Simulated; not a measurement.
System: CaGa2.

```
Ca Ga
1.0
     4.22974    0.00000    0.00000
    -2.11487    3.66307    0.00000
     0.00000    0.00000    4.34067
Ca Ga
1 2
Direct
  0.00000 0.00000 0.00000
  0.33333 0.66667 0.50000
  0.66667 0.33333 0.50000
```

Space group P6/mmm; a structure from a database of computed crystals, not necessarily the ambient phase; changed on purpose from its base cell (strained, and its atoms moved where the space group lets them).

Level of theory: DFT PBEsol, scalar-relativistic, plane waves, PAW.

Predict the valence pseudo-density and electron localisation function between the atoms.

Ga–Ga (2.44 Å): ρ at the midpoint is about 0.4 e/Å³; the ELF reaches about 0.55 near the midpoint.
Ca–Ga (3.27 Å): ρ is about 0.1 e/Å³ halfway; the ELF is about 0.25 at the midpoint and 0.05 at its lowest between the atoms; no shared electron pair shows on this line.

Does the calculation give a band gap?

It has no gap at the Fermi level at this level of theory.

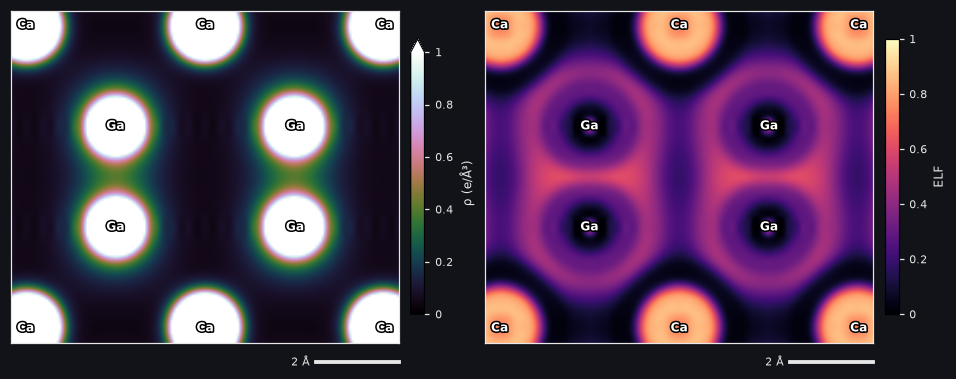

Computed valence pseudo-density and electron localisation function on the (110) plane of the conventional cell, in this order. 

Timing: the PBEsol single point behind this (3 atoms in its input) took 5.6 s on one thread (processor not recorded). Command: `dft run input.yaml --threads 1 --pin off --max-ram 1331MiB --backend cpu --events-out ev --progress --plain --runs-dir out`. The program was a development build.
